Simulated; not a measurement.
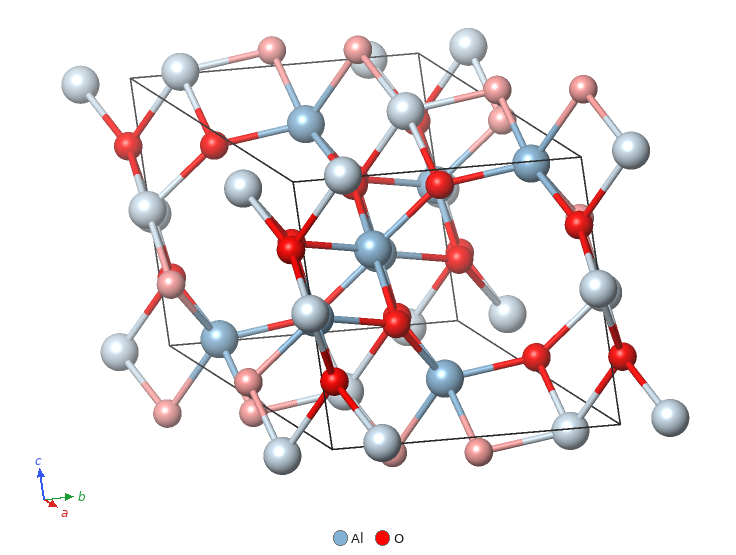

Structure drawing (ball-and-stick), viewed slightly off an axis. The parallelepiped is the conventional unit cell. Atoms just outside the outline that bond to atoms inside are added, in fainter colours.

Al2O3, space group C2/c (No. 15), a = 8.739 Å, b = 5.705 Å, c = 5.090 Å, α = 90.00°, β = 114.42°, γ = 90.00°. It derives from a structure listed in the Materials Project. Earlier steps of the study may have refined or changed the cell and positions. It went into a calculation with the program.

This one geometry was computed with an electronic-structure code (DFT, plane waves, PAW) at four levels of theory: PBE, PBE0, r2SCAN and HSE06. It was relaxed beforehand with r2SCAN.

### Which level gives the highest pressure at this volume, and what does that say about its equilibrium volume?

Highest: PBE (5.3 GPa), which points to the largest equilibrium volume. Lowest, with the smallest volume: PBE0 (-0.3 GPa), r2SCAN (0.0 GPa) and HSE06 (-0.2 GPa). Levels within 0.5 GPa of each other can't be told apart.

### How does the band gap change with the level of theory?

PBE: a gap of 4.79 eV, indirect, though the smallest direct gap is only 7 meV larger; r2SCAN: a gap of 5.43 eV, indirect, though the smallest direct gap is only 8 meV larger; HSE06: a gap of 6.54 eV, indirect; PBE0: a gap of 7.29 eV, indirect.

### Collect the results in a table.

| level | cutoff (eV) | k-mesh of the run's cell | gap (eV) | pressure (GPa) |
| --- | --- | --- | --- | --- |
| PBE | 420 | 6×6×6 | 4.79 | 5.3 |
| PBE0 | 420 | 4×4×4 | 7.29 | -0.3 |
| r2SCAN | 500 | 6×6×6 | 5.43 | 0.0 |
| HSE06 | 420 | 4×4×4 | 6.54 | -0.2 |

Gaps are taken on the k-mesh, the band path or extra points of each run.

Wall time of the runs with 10 atoms in the input: PBE band structure, 5.3 s; r2SCAN single point, 8.8 s; HSE06 single point, 71 s; PBE0 single point, 71 s. They ran on 4 threads of Arm Neoverse V2. Launch command: `dft run input.yaml --threads 4 --pin off --max-ram 6451MiB --backend cpu --events-out ev --progress --plain --runs-dir out`. This isn't a like-for-like benchmark. The hosts were shared with other jobs. The program was a development build.
